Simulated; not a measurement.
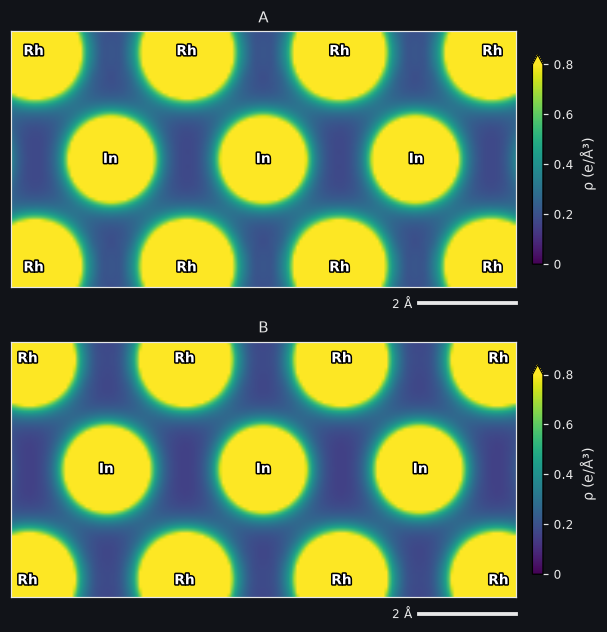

InRh. The valence charge density (pseudo) of two cells that differ in size, on the (011̄) plane of each (indices in the axes of the calculation cell), at one length scale and on one colour scale; one has 16.0 and the other 17.3 Å³ an atom.

Level of theory: Kohn-Sham DFT of a periodic cell, LDA, built-in PAW.

The density is the valence pseudo-density of a PAW calculation; it isn't the true density close to the nuclei.

The larger cell:

```
CELL_PARAMETERS angstrom
3.25868 0.00000 0.00000
0.00000 3.25868 0.00000
0.00000 0.00000 3.25868
ATOMIC_POSITIONS crystal
In 0.50000 0.50000 0.50000
Rh 0.00000 0.00000 0.00000
```

The smaller cell: a = 3.175 Å, b = 3.175 Å, c = 3.175 Å, α = 90.00°, β = 90.00°, γ = 90.00°.

Which is the denser cell? Describe the effect of the change.

Panel A is the smaller cell, by 8 % in volume. From the larger cell to the smaller, the shortest In–Rh contact goes from 2.82 to 2.75 Å, and the density at its midpoint from 0.27 to 0.31 e/Å³; the pressure goes from −14 to −2.5 GPa.

Of two timed runs behind this (LDA single point; inputs of 2 atoms), the shorter took 3.7 s of wall time and the longer 4.5 s, on 2 threads of Intel Xeon at 2.5 GHz (Skylake/Cascade Lake). The hosts were shared with other jobs. The program was a development build.
